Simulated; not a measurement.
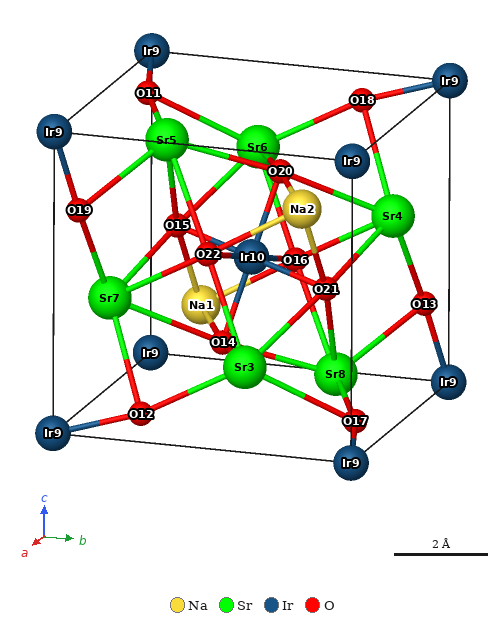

**Figure 1.** The structure as given in the input (ball-and-stick view of the cell of the calculation, seen slightly off an axis; atoms are numbered from 1 in the order of the input).

**NaSr3IrO6: geometry relaxation (part 1 of 3)**

The run: geometry relaxation of NaSr3IrO6 (R-3c, 22 atoms in the cell). Method and program: DFT PBE+U, scalar-relativistic, plane waves, PAW, Ueff = 2 eV on Ir d, spin-polarised.

The structure derives from an entry of the Crystallography Open Database. Figures and captions count atoms from 1; the log counts them from 0 in places.

**Output**
```
Warning: checkpoint.read: spin seed differs: saved f2c96cb34ca8…, current bbe1008bad99…; the loaded state replaces the seed-built initial guess (but the starting_ns of a DFT+U solve that opens without the state's occupation matrices), so the run may converge into the producing seed's basin, or, where the symmetry group that follows from this deck's starting moments and starting_ns does not hold the saved magnetisation, lose that magnetisation at its first build. Where atoms have moved since the state was saved, this difference can also decide whether moments are moved with them. A self-consistent run of this deck without the state starts from its starting moments and, under a DFT+U term, its starting_ns
Na: projections on atomic orbitals take those of the free atom [He] 2s2 2p6 3s1, of charge +0.00 (hamiltonian.pseudopotentials.projection_atoms); the dataset's partial waves leave at most 1.8e-8 of an orbital's norm unspanned inside its sphere
Sr: projections on atomic orbitals take those of the free atom [Ar 3d10] 4s2 4p6 5s2, of charge +0.00 (hamiltonian.pseudopotentials.projection_atoms); the dataset's partial waves leave at most 2.8e-6 of an orbital's norm unspanned inside its sphere
Ir: projections on atomic orbitals take those of the free atom [Kr 4d10 4f14] 5s2 5p6 5d7 6s2, of charge +0.00 (hamiltonian.pseudopotentials.projection_atoms); the dataset's partial waves leave at most 8.4e-5 of an orbital's norm unspanned inside its sphere
O: projections on atomic orbitals take those of the free atom [He] 2s2 2p4, of charge +0.00 (hamiltonian.pseudopotentials.projection_atoms); the dataset's partial waves leave at most 1.9e-8 of an orbital's norm unspanned inside its sphere
Engine: dft, x86_64-unknown-linux-gnu
Pseudopotentials: kind: paw
Pseudopotential: Na, paw, valence charge 9, recommended cutoff 420 eV (normal), Na.paw
Pseudopotential: Sr, paw, valence charge 10, recommended cutoff 420 eV (normal), Sr.paw
Pseudopotential: Ir, paw, valence charge 17, recommended cutoff 420 eV (normal), Ir.paw
Pseudopotential: O, paw, valence charge 6, recommended cutoff 420 eV (normal), O.paw
Functional definition: PBE
  parameter kappa = 0.804
  parameter beta = 0.06672455060314922
  exchange = pbe_x(kappa = kappa, mu = beta*pi^2/3)
  correlation = pbe_c(beta = beta)
Crystal: 22 atoms, lattice volume = 309.749 Å³
Basis set: ecut = 420 eV, 6049 PW (Γ), exchange–correlation on 96×96×96 points (8 copies of the dense FFT grid, shifted against one another)
Bands: 115, of which v1, the nominal top of the filled ones, is band 92 counted from 1 (91 counted from 0)
Symmetry: 1 space group operations
k-points: 36 of 64 (time reversal used)
Non-local potential: Na, projectors of the file, l = 0: 3, l = 1: 2, l = 2: 1
Non-local potential: Sr, projectors of the file, l = 0: 3, l = 1: 2, l = 2: 2
Non-local potential: Ir, projectors of the file, l = 0: 3, l = 1: 2, l = 2: 2, l = 3: 1
Non-local potential: O, projectors of the file, l = 0: 2, l = 1: 2, l = 2: 1
PAW form: soft (Blöchl's): semilocal exchange-correlation on the pseudo side does not see the compensation charge
PAW one-centre angular grid: Na, 110 points (default); XC on 64 Gauss nodes
PAW one-centre angular grid: Sr, 110 points (default); XC on 64 Gauss nodes
PAW one-centre angular grid: Ir, 590 points (default); XC on 64 Gauss nodes
PAW one-centre angular grid: O, 110 points (default); XC on 64 Gauss nodes
Initial density: read from a saved state, or passed on in memory by an earlier SCF of this step, an earlier step, the calling program or the single point that the run made first
Stability of the state it starts from, as read at its close in the collinear treatment: not read negative (Ritz values of 1 − χ₀K, real part plus size of imaginary part, from 0.045 to 0.049, by its mixing steps under no symmetry); nothing settles its magnetic order
Starting moments: Σ|m| = 1.76 μB on 2 of 22 sites; this step starts from the density that it was given
Initial wavefunctions: pseudopotential atomic-orbital guess
Functional: x = pbe(κ = 0.804, μ = 0.2195149727645171), c = pbe(β = 0.06672455060314922)
iter 1 solved again at ethr=6.01e-7 eV; its pass at ethr=3.10e-3 eV (dr2=1.11e-3 eV) is discarded
SCF iter   1: F=—  HF=-54930.747314 eV  |F-HF|=—  |Δ(HF+E_count)|=         —  Δρ=2.71e-6 (↑1.91e-6 ↓2.71e-6)  dr2=7.17e-8  dr2_m=2.06e-9  M=4.000 μB ∫|m|=4.116 μB  β_m=0.30  ethr=6.01e-7  ⟨swp⟩=6.4  Hψ=61916  notcnv=0  defer=5
eigensolver tolerance schedule: the retry pair's looser diagonalisation over-reported the residual by 15402.20 of it (diagonalisation noise at an unbounded share of the residual, at the tolerance the schedule requests for it); recorded, not acted on — ethr = c·dr2/N_el stays at c = 1.0e-1
preconditioner: auto → Kerker (q_TF=auto, 2.501 Å⁻¹)  [metal: Δε(μ)=0.047 eV  Ē_g=15.009 eV  σ=0.050 eV  W_gap=0.46  n_scr=80 (ndim 8)  ℏωp=26.0 eV  f_vac=0.044  D(μ)=1.13/eV (n_scr^D=0)]
spin=Collinear: Kerker preconditioning applied to the charge; magnetization (m = ρ↑ − ρ↓) channel mixes plain (no charge-response kernel on spin).
SCF iter   2: F=—  HF=-54930.747089 eV  |F-HF|=—  |Δ(HF+E_count)|=   2.25e-4  Δρ=1.58e-6 (↑8.51e-7 ↓1.58e-6)  dr2=2.24e-8  dr2_m=1.46e-9  M=4.000 μB ∫|m|=4.116 μB  β_m=0.31  ethr=3.90e-11  ⟨swp⟩=12.5  Hψ=49205  notcnv=0
SCF iter   3: F=-54930.747089 eV  HF=-54930.747089 eV  |F-HF|=8.21e-9  |Δ(HF+E_count)|=  3.64e-10  Δρ=1.39e-6 (↑5.00e-7 ↓1.39e-6)  dr2=1.54e-8  dr2_m=1.31e-9  M=4.000 μB ∫|m|=4.116 μB  ethr=1.22e-11  ⟨swp⟩=1.6  Hψ=17254  notcnv=0
SCF 1 converged in 3 iterations: F = -54930.747089 eV  dr2 = 1.54e-8
  greatest PAW one-centre occupation: 1.000 electrons in one spin orbital (limit 2), on the Ir atom at site 9 (counted from 0), in its partial waves of l = 0
relax step   1: F+E_penalty+E_count = -54930.74708897 eV  Δ(F+E_penalty+E_count) = +0.000e0 eV  max|allowed force component| = 6.922e-1 eV/Å  Δτ_max = 0.0000 Å  P = +4.116 GPa  Ω = 309.749 Å³  fix = [volume]  reactions: volume +4.116 GPa  (3 SCF iters, dr2 threshold 1.00e-7 eV, accepted)
Initial density: handed on by an earlier stage of this run
Initial wavefunctions: those handed on with the density
iter 1 solved again at ethr=6.31e-5 eV; its pass at ethr=3.10e-3 eV (dr2=1.16e-1 eV) is discarded
SCF iter   1: F=—  HF=-54930.903233 eV  |F-HF|=—  |Δ(HF+E_count)|=         —  Δρ=3.95e-3 (↑3.37e-3 ↓3.95e-3)  dr2=1.18e-1  dr2_m=7.01e-3  M=4.000 μB ∫|m|=4.120 μB  β_m=0.30  ethr=6.31e-5  ⟨swp⟩=4.1  Hψ=42251  notcnv=0
preconditioner: auto → Kerker (q_TF=auto, 2.501 Å⁻¹)  [metal: Δε(μ)=0.034 eV  Ē_g=14.936 eV  σ=0.050 eV  W_gap=0.33  n_scr=80 (ndim 8)  ℏωp=26.0 eV  f_vac=0.042  D(μ)=0.86/eV (n_scr^D=0)]
spin=Collinear: Kerker preconditioning applied to the charge; magnetization (m = ρ↑ − ρ↓) channel mixes plain (no charge-response kernel on spin).
SCF iter   2: F=—  HF=-54930.890714 eV  |F-HF|=—  |Δ(HF+E_count)|=   1.25e-2  Δρ=2.19e-3 (↑2.12e-3 ↓2.19e-3)  dr2=3.53e-2  dr2_m=3.44e-3  M=4.000 μB ∫|m|=4.122 μB  β_m=0.43  ethr=6.31e-5  ⟨swp⟩=1.8  Hψ=8613  notcnv=0
SCF iter   3: F=—  HF=-54930.888918 eV  |F-HF|=—  |Δ(HF+E_count)|=   1.80e-3  Δρ=1.14e-3 (↑9.54e-4 ↓1.14e-3)  dr2=1.11e-2  dr2_m=1.02e-3  M=4.000 μB ∫|m|=4.124 μB  β_m=0.71  ethr=1.92e-5  ⟨swp⟩=1.6  Hψ=10382  notcnv=0
SCF iter   4: F=—  HF=-54930.888230 eV  |F-HF|=—  |Δ(HF+E_count)|=   6.88e-4  Δρ=5.67e-4 (↑2.55e-4 ↓5.67e-4)  dr2=1.40e-3  dr2_m=2.16e-4  M=4.000 μB ∫|m|=4.124 μB  β_m=0.86  ethr=6.02e-6  ⟨swp⟩=2.0  Hψ=13443  notcnv=0
SCF iter   5: F=—  HF=-54930.888494 eV  |F-HF|=—  |Δ(HF+E_count)|=   2.64e-4  Δρ=3.24e-4 (↑1.90e-4 ↓3.24e-4)  dr2=5.28e-4  dr2_m=5.37e-5  M=4.000 μB ∫|m|=4.124 μB  β_m=0.88  ethr=7.60e-7  ⟨swp⟩=2.0  Hψ=14761  notcnv=0
SCF iter   6: F=—  HF=-54930.888654 eV  |F-HF|=—  |Δ(HF+E_count)|=   1.60e-4  Δρ=2.51e-4 (↑1.11e-4 ↓2.51e-4)  dr2=3.12e-4  dr2_m=2.58e-5  M=4.000 μB ∫|m|=4.124 μB  β_m=0.88  ethr=2.87e-7  ⟨swp⟩=2.0  Hψ=13986  notcnv=0
SCF iter   7: F=—  HF=-54930.888686 eV  |F-HF|=—  |Δ(HF+E_count)|=   3.13e-5  Δρ=1.19e-4 (↑3.06e-5 ↓1.19e-4)  dr2=5.83e-5  dr2_m=8.98e-6  M=4.000 μB ∫|m|=4.124 μB  β_m=0.94  ethr=1.70e-7  ⟨swp⟩=2.0  Hψ=12680  notcnv=0
SCF iter   8: F=—  HF=-54930.888713 eV  |F-HF|=—  |Δ(HF+E_count)|=   2.71e-5  Δρ=8.28e-5 (↑4.44e-5 ↓8.28e-5)  dr2=3.08e-5  dr2_m=2.70e-6  M=4.000 μB ∫|m|=4.124 μB  β_m=0.97  ethr=3.17e-8  ⟨swp⟩=2.0  Hψ=14761  notcnv=0
SCF iter   9: F=—  HF=-54930.888720 eV  |F-HF|=—  |Δ(HF+E_count)|=   7.24e-6  Δρ=5.15e-5 (↑2.71e-5 ↓5.15e-5)  dr2=2.62e-5  dr2_m=1.02e-6  M=4.000 μB ∫|m|=4.124 μB  β_m=0.95  ethr=1.67e-8  ⟨swp⟩=2.0  Hψ=14905  notcnv=0
SCF iter  10: F=—  HF=-54930.888718 eV  |F-HF|=—  |Δ(HF+E_count)|=   1.36e-6  Δρ=2.74e-5 (↑1.69e-5 ↓2.74e-5)  dr2=9.44e-6  dr2_m=2.12e-7  M=4.000 μB ∫|m|=4.124 μB  β_m=0.96  ethr=1.42e-8  ⟨swp⟩=2.2  Hψ=13010  notcnv=0
SCF iter  11: F=-54930.888716 eV  HF=-54930.888717 eV  |F-HF|=1.14e-6  |Δ(HF+E_count)|=   1.17e-6  Δρ=8.12e-6 (↑6.94e-6 ↓8.12e-6)  dr2=1.56e-6  dr2_m=6.69e-9  M=4.000 μB ∫|m|=4.124 μB  ethr=1.20e-9  ⟨swp⟩=8.2  Hψ=38157  notcnv=0
SCF 2 converged in 11 iterations: F = -54930.888716 eV  dr2 = 1.56e-6
relax step   2: F+E_penalty+E_count = -54930.88871618 eV  Δ(F+E_penalty+E_count) = -1.416e-1 eV  max|allowed force component| = 1.533e-1 eV/Å  Δτ_max = 0.0372 Å  P = +2.456 GPa  Ω = 309.749 Å³  energy of the carried Pulay correction = +3.040e-16 eV  fix = [volume]  reactions: volume +2.456 GPa  (11 SCF iters, dr2 threshold 2.20e-6 eV, accepted)
[... from here on the SCF iterations and repeated set-up lines of each step are left out, up to the last step ...]
SCF 3 converged in 12 iterations: F = -54930.900147 eV  dr2 = 1.83e-7
relax step   3: F+E_penalty+E_count = -54930.90014653 eV  Δ(F+E_penalty+E_count) = -1.143e-2 eV  max|allowed force component| = 1.944e-1 eV/Å  Δτ_max = 0.0300 Å  P = +2.272 GPa  Ω = 309.749 Å³  energy of the carried Pulay correction = +3.040e-16 eV  fix = [volume]  reactions: volume +2.272 GPa  (12 SCF iters, dr2 threshold 1.47e-6 eV, accepted)
SCF 4 converged in 9 iterations: F = -54930.914445 eV  dr2 = 3.72e-7
relax step   4: F+E_penalty+E_count = -54930.91444487 eV  Δ(F+E_penalty+E_count) = -1.430e-2 eV  max|allowed force component| = 1.286e-1 eV/Å  Δτ_max = 0.0089 Å  P = +2.309 GPa  Ω = 309.749 Å³  energy of the carried Pulay correction = +3.040e-16 eV  fix = [volume]  reactions: volume +2.309 GPa  (9 SCF iters, dr2 threshold 2.20e-6 eV, accepted)
SCF 5 converged in 10 iterations: F = -54930.923215 eV  dr2 = 2.43e-7
relax step   5: F+E_penalty+E_count = -54930.92321496 eV  Δ(F+E_penalty+E_count) = -8.770e-3 eV  max|allowed force component| = 6.047e-2 eV/Å  Δτ_max = 0.0230 Å  P = +2.488 GPa  Ω = 309.749 Å³  energy of the carried Pulay correction = +3.040e-16 eV  fix = [volume]  reactions: volume +2.488 GPa  (10 SCF iters, dr2 threshold 1.03e-6 eV, accepted)
SCF 6 converged in 12 iterations: F = -54930.925156 eV  dr2 = 1.19e-8
relax step   6: F+E_penalty+E_count = -54930.92515609 eV  Δ(F+E_penalty+E_count) = -1.941e-3 eV  max|allowed force component| = 1.968e-2 eV/Å  Δτ_max = 0.0051 Å  P = +2.470 GPa  Ω = 309.749 Å³  energy of the carried Pulay correction = +3.040e-16 eV  fix = [volume]  reactions: volume +2.470 GPa  (12 SCF iters, dr2 threshold 2.29e-7 eV, accepted)
SCF 7 converged in 10 iterations: F = -54930.925519 eV  dr2 = 5.05e-9
relax step   7: F+E_penalty+E_count = -54930.92551944 eV  Δ(F+E_penalty+E_count) = -3.634e-4 eV  max|allowed force component| = 6.920e-3 eV/Å  Δτ_max = 0.0047 Å  P = +2.459 GPa  Ω = 309.749 Å³  energy of the carried Pulay correction = +6.080e-16 eV  fix = [volume]  reactions: volume +2.459 GPa  (10 SCF iters, accepted)
SCF 8 converged in 10 iterations: F = -54930.925602 eV  dr2 = 3.50e-9
relax step   8: F+E_penalty+E_count = -54930.92560229 eV  Δ(F+E_penalty+E_count) = -8.285e-5 eV  max|allowed force component| = 2.989e-3 eV/Å  Δτ_max = 0.0033 Å  P = +2.457 GPa  Ω = 309.749 Å³  energy of the carried Pulay correction = +3.040e-16 eV  fix = [volume]  reactions: volume +2.457 GPa  (10 SCF iters, accepted)
Basis set: ecut = 420 eV, 6045 PW (Γ), exchange–correlation on 90×96×96 points (8 copies of the dense FFT grid, shifted against one another)
Initial wavefunctions: pseudopotential atomic-orbital guess (no wavefunctions were taken with the density)
iter 1 solved again at ethr=6.25e-7 eV; its pass at ethr=3.10e-3 eV (dr2=1.15e-3 eV) is discarded
SCF iter   1: F=—  HF=-54930.926178 eV  |F-HF|=—  |Δ(HF+E_count)|=         —  Δρ=6.45e-5 (↑6.45e-5 ↓6.10e-5)  dr2=2.49e-6  dr2_m=3.90e-8  M=4.000 μB ∫|m|=4.130 μB  β_m=0.30  ethr=6.25e-7  ⟨swp⟩=6.2  Hψ=61624  notcnv=0  defer=2
eigensolver tolerance schedule: the retry pair's looser diagonalisation over-reported the residual by 461.28 of it (diagonalisation noise at 0.10 of the residual, at the tolerance the schedule requests for it); recorded, not acted on — ethr = c·dr2/N_el stays at c = 1.0e-1
preconditioner: auto → Resta (q_TF=auto, 2.501 Å⁻¹)  ε∞=4.0  [insulator: Δε(μ)=0.146 eV  Ē_g=14.955 eV  σ=0.050 eV  W_gap=0.96  n_scr=80 (ndim 8)  ℏωp=26.0 eV  f_vac=0.043  D(μ)=0.07/eV (n_scr^D=0)  ε∞_Penn≈4.0]
spin=Collinear: Resta preconditioning applied to the charge; magnetization (m = ρ↑ − ρ↓) channel mixes plain (no charge-response kernel on spin).
SCF iter   2: F=—  HF=-54930.926243 eV  |F-HF|=—  |Δ(HF+E_count)|=   6.56e-5  Δρ=4.54e-5 (↑4.54e-5 ↓4.29e-5)  dr2=1.17e-6  dr2_m=2.15e-8  M=4.000 μB ∫|m|=4.130 μB  β_m=0.60  ethr=1.35e-9  ⟨swp⟩=3.7  Hψ=18563  notcnv=0
SCF iter   3: F=—  HF=-54930.926522 eV  |F-HF|=—  |Δ(HF+E_count)|=   2.78e-4  Δρ=9.27e-6 (↑9.05e-6 ↓9.27e-6)  dr2=4.17e-7  dr2_m=4.63e-9  M=4.000 μB ∫|m|=4.130 μB  β_m=0.51  ethr=6.34e-10  ⟨swp⟩=2.0  Hψ=13474  notcnv=0
SCF iter   4: F=—  HF=-54930.926528 eV  |F-HF|=—  |Δ(HF+E_count)|=   6.09e-6  Δρ=1.88e-6 (↑1.64e-6 ↓1.88e-6)  dr2=2.36e-8  dr2_m=1.45e-9  M=4.000 μB ∫|m|=4.130 μB  β_m=0.51  ethr=2.26e-10  ⟨swp⟩=2.0  Hψ=11003  notcnv=0
SCF iter   5: F=-54930.926528 eV  HF=-54930.926528 eV  |F-HF|=3.06e-10  |Δ(HF+E_count)|=   1.85e-8  Δρ=1.22e-6 (↑8.34e-7 ↓1.22e-6)  dr2=5.91e-9  dr2_m=8.98e-10  M=4.000 μB ∫|m|=4.130 μB  ethr=7.65e-12  ⟨swp⟩=9.5  Hψ=34913  notcnv=0
SCF 9 converged in 5 iterations: F = -54930.926528 eV  dr2 = 5.91e-9
relax step   9: F+E_penalty+E_count = -54930.92652771 eV  Δ(F+E_penalty+E_count) = -9.254e-4 eV  max|allowed force component| = 3.010e-3 eV/Å  Δτ_max = 0.0000 Å  P = +2.461 GPa  Ω = 309.749 Å³  fix = [volume]  reactions: volume +2.461 GPa  stress off target by 6.16e-2 GPa on what of the cell is left free  SCF on the basis re-selected at this cell (its energy is not comparable with the rows above)  (5 SCF iters)
```

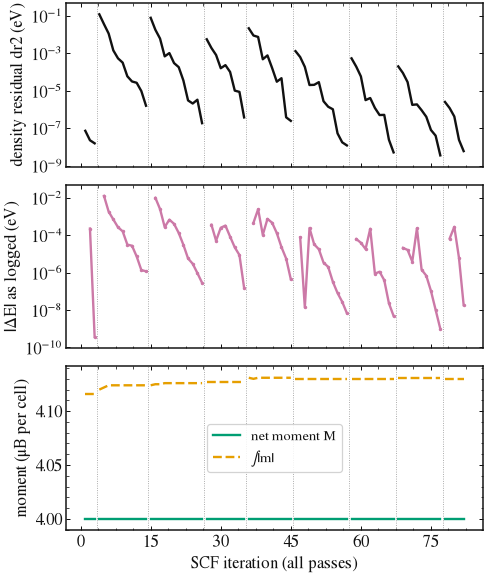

**Figure 2.** Convergence of the self-consistent field: density residual dr2, size of the energy change and magnetic moment against the SCF iteration. The dotted lines part the SCF passes of the relaxation: geometry steps, rejected trials and re-solves on a re-selected basis. The 9 passes take 3 to 12 iterations each, 82 in all. The net moment stays at 4.0 μB per cell.

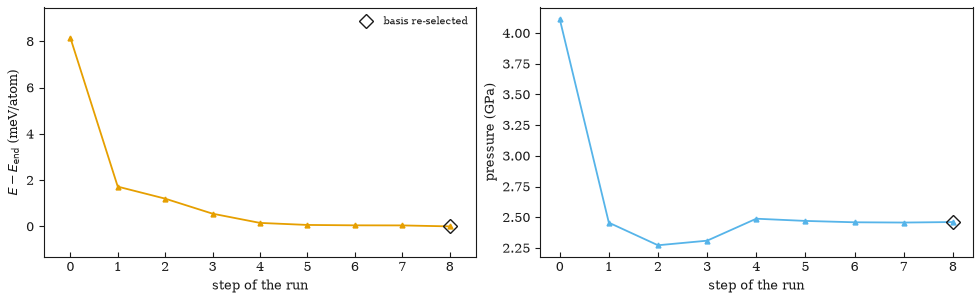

**Figure 3.** Progress of the relaxation, step by step (the first geometry is step 0 here and step 1 in the log).

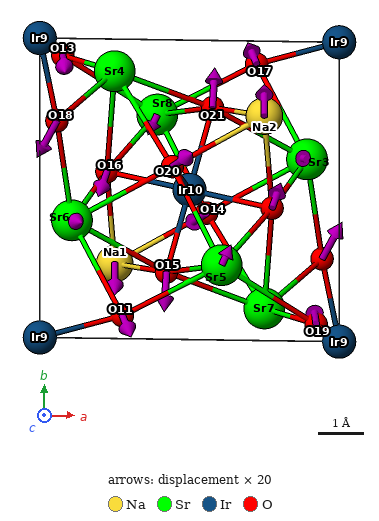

**Figure 4.** The starting structure with the displacements (without the part carried along by the change of the cell) as pink arrows, magnified 20 times (ball-and-stick view of the cell of the calculation, along the c axis). The energy falls by 8.1 meV per atom in 7 geometry steps. The largest force component goes from 0.69 to 0.003 eV/Å. Pressure: 4.12 GPa at the start and 2.46 GPa at the end. The largest moves relative to the cell, 0.052 Å, are those of Na1 and Na2. Largest moves by element: Na 0.052 Å, O 0.050 Å, Sr 0.026 Å. Ir stays in place. The drawn cell changes at constant volume: a 6.767 → 6.703 Å (−0.9 %), b = c 6.767 → 6.799 Å (+0.5 %). Among the contacts that change: Ir10–O15 1.975 → 2.030 Å, Ir10–O14 1.975 → 2.025 Å, Sr4–O13 2.546 → 2.503 Å, Sr3–O12 2.546 → 2.512 Å. Among the angles that change: O18–Na2–O20 132.5° → 128.2°, O18–Na2–O19 71.9° → 74.4°, Na2–O20–Sr6 171.9° → 169.5°. The space group (tolerance 0.01 Å) goes from R-3c (No. 167) to C2/c (No. 15). A last SCF at the same geometry on a re-selected plane-wave basis shifts the energy by next to nothing (0.0 meV per atom). (Atoms are counted from 1 in the order of the input.)

```
basis re-selected at this cell: Δ(F+E_penalty+E_count) = -9.254e-4 eV, ΔP = +0.004 GPa vs the last step (what re-selecting the basis moved, of the pressure what is left beyond the Pulay correction that the steps carried, after the strain that the cell walked since its last selection, with what the two solves' SCF thresholds leave and, on support functions, any second-order correction that the steps lacked; it is no measure of the basis error at this ecutwfc). The dense FFT grid was sized anew with the basis: this SCF ran on 45×48×48 points, the steps before it on 48×48×48, so part of this shift can come from that change (see relax.cell in the input reference). This SCF's stress stands 6.16e-2 GPa from its target on what of the cell is left free (relax.cell.stress_tol is 4.00e-1 GPa) and its largest allowed force component is 3.01e-3 eV/Å (relax.f_tol is 4.00e-2 eV/Å): within both
WARN: this result may not be the lowest state: it starts from a saved state, and a run that led to that state saw a lower one. See that run's warnings
WARN: this walk started from a saved state under which a lower one was seen (saved_state_not_lowest): [file] holds labels of the higher one, and is kept as [file]
SCF converged after 5 iterations
Magnetization: 4.0000 μB (94.0000 up, 90.0000 down)
Absolute magnetization: 4.1356 μB (∫|ρ↑−ρ↓|, with the PAW one-centre terms)
Spin contamination: 0.0083 ħ² per cell (⟨S²⟩ above its minimum at these occupations)
```

Timing: the PBE+U fixed-volume relaxation behind this (22 atoms in its input) took 8.9 min (wall time) on 8 threads of Intel Xeon at 2.7 GHz, with a peak memory of 3.2 GiB. Command: `dft run input.yaml --threads 8 --pin off --max-ram 22528MiB --backend cpu --events-out ev --progress --plain --runs-dir out`. The host was shared, and the program was a development build.
